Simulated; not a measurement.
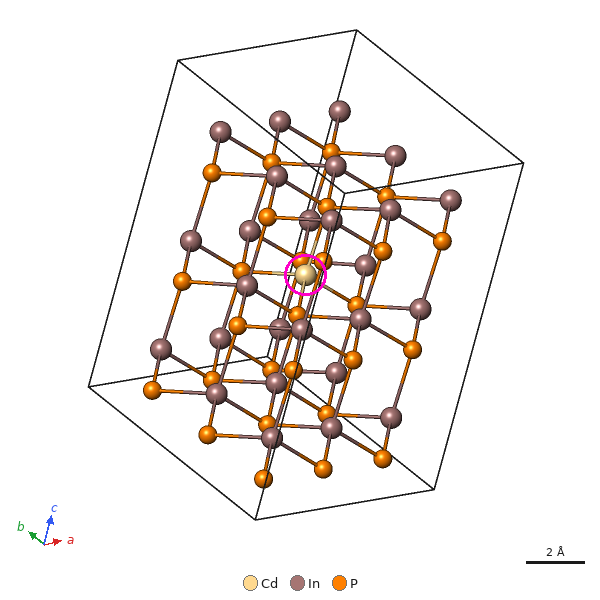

An orthographic ball-and-stick view of the structure, from a general direction. The frame is the supercell; atoms at its boundary are shown with their periodic copies. The host is InP, in a cell of 54 sites, and the cell carries a charge of -1. A ring marks the defect's site.

> Where does the cell differ from the host, and how?

Cadmium on an indium site (a substitutional impurity). It is bonded to four P in a tetrahedral arrangement at about 2.6 Å.

The atoms were relaxed in the host's cell with DFT PBE, scalar-relativistic, plane waves, PAW.

Run time: the PBE relaxation behind this (54 atoms in its input) took 6.2 min of wall time on 8 threads of AMD EPYC (Zen 3), with a peak memory of 15 GiB. The machine was shared with other jobs. The program was a development build.
